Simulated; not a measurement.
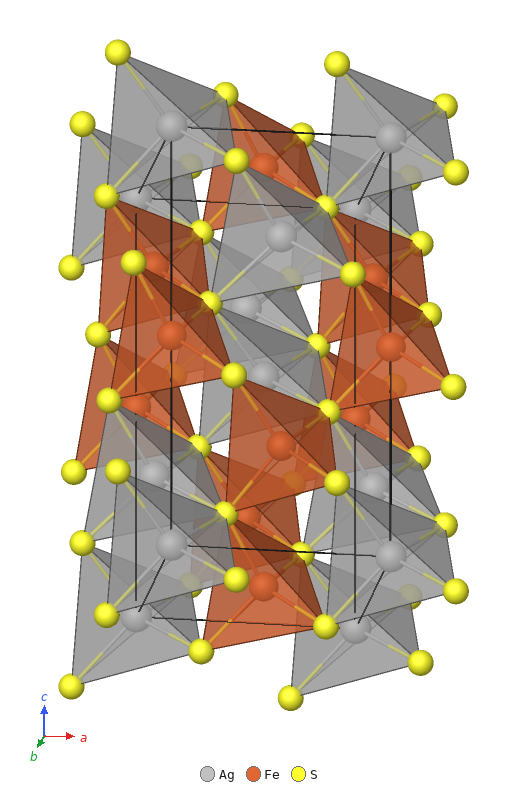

The figure gives a polyhedral picture of the atoms, viewed from a general direction. One conventional unit cell is framed, with atoms on its boundary repeated. Some neighbours outside the box are added. Cell: a = 5.437 Å, b = 5.437 Å, c = 10.848 Å, α = 90.00°, β = 90.00°, γ = 90.00°.

Describe this structure.

- The solid is FeAgS₂.
- Symmetry: I-42d (No. 122), body-centred tetragonal lattice.
- The arrangement is known as chalcopyrite.
- With Z = 4, the cell contains 4 Fe, 4 Ag, 8 S.
- The polyhedra are AgS4 tetrahedra and FeS4 tetrahedra; they share corners.
- The neighbours of Ag are four S in a tetrahedral arrangement at about 2.5 Å. The Fe atoms are each bonded to four S in a tetrahedral arrangement at about 2.2 Å. S is coordinated by two Ag and two Fe in a distorted tetrahedral arrangement (about 2.5 Å to Ag, 2.2 Å to Fe).
- The bonds build a three-dimensional framework.

The structure was taken from a structure as deposited in the Crystallography Open Database. Earlier steps of the study may have refined or changed the cell and positions. It went into a calculation with the program.

The run behind this (8 atoms in its input) took 52 s (wall time) on 2 threads (processor not recorded). The program was a development build.
